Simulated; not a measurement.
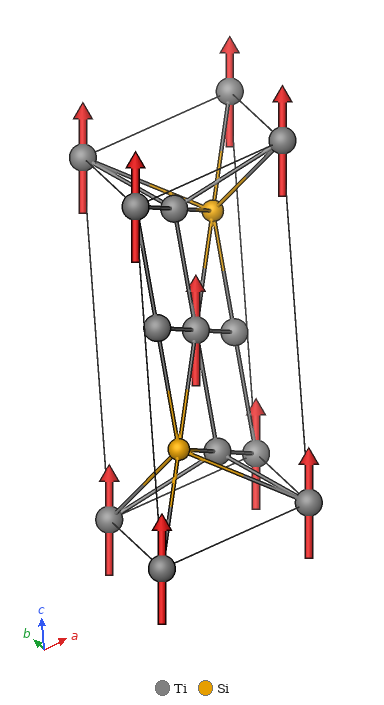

Crystal structure, ball-and-stick style, seen slightly off an axis. Thin lines show the simulation cell, with boundary atoms drawn in all their periodic places. Arrows are the site magnetic moments above 0.25 μB (those induced on non-metal atoms are left out); longer means larger, and red and blue are up and down (without spin-orbit coupling the axis itself is arbitrary).

This is the state reached for Ti₃Si. Level of theory and settings: DFT PBE, scalar-relativistic, plane waves, PAW, E_cut = 420 eV, a 12×12×10 k-point mesh, Gaussian smearing of 0.15 eV, collinear spins.

### Characterise the magnetic order.

Ferromagnetic (within this cell). Site moments: 2 Ti +0.8 μB. The net spin moment of the whole cell is 2.9 μB, including what lies between the atoms and on sites without an arrow.

The cell started as a structure listed in the Materials Project. Earlier steps of the study may have refined or changed the cell and positions. An electronic-structure calculation with the program was run on it.

Time and hardware: the PBE single point behind this (8 atoms in its input) took 8 min (wall time) on 2 threads of Arm Neoverse N1, with a peak memory of 2.9 GiB. The host was shared with other jobs. The program was a development build.
